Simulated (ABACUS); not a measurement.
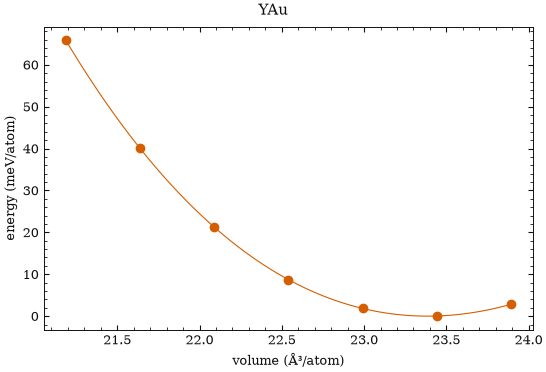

Plotted: energy against volume for YAu, space group Pm-3m (No. 221).

Starting cell:
```xyz
2
Lattice="3.5590 0.0000 0.0000 0.0000 3.5590 0.0000 0.0000 0.0000 3.5590" Properties=species:S:1:pos:R:3 pbc="T T T"
Au    0.0000    0.0000    0.0000
Y     1.7795    1.7795    1.7795
```

Calculation (ABACUS 3.10.1): DFT in plane waves or numerical atomic orbitals with pseudopotentials, no spin polarisation; energies at scaled volumes of the given cell, shape and fractions fixed, counted from the fit's minimum, third-order Birch-Murnaghan fit. Level: PBE.

k mesh 8×8×8; occupations Fermi–Dirac; smearing width 0.05 eV; potentials PseudoDojo NC SR 0.4.1 PBE standard; wave cutoff 1034 eV; density cutoff 4136 eV; program settings basis pw.

This calculation gives: equilibrium volume 23.39 Å³/atom and bulk modulus 85.5 GPa.

Now Au is replaced by Rh on all its sites, which gives YRh in the same structure. The second calculation uses wave cutoff 1210.907 eV. Predict the effect.

The equilibrium volume falls from 23.39 to 20.29 Å³/atom (−13 %) and the bulk modulus rises from 85.5 to 108.5 GPa (+27 %).

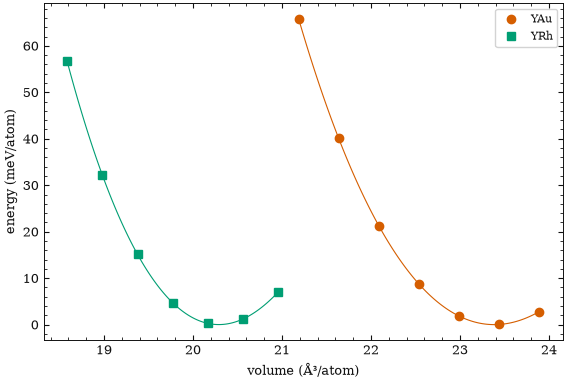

The two results together.

For YAu, limits of the calculation: spin-orbit coupling left out, heavy elements.

V0 and the bulk modulus come from third-order Birch–Murnaghan fits.

Time and hardware: 16 timed runs behind this (PBE equation of state; inputs of 2 atoms) took 8.2 to 73 s of wall time each (median 9.7 s), on 4 MPI ranks of AMD EPYC 7R43 (Zen 3) or Intel Xeon Platinum 8488C (Sapphire Rapids). Launch command: `OMP_NUM_THREADS=1 mpirun -np 4 abacus > log`. The hosts were shared with other jobs.
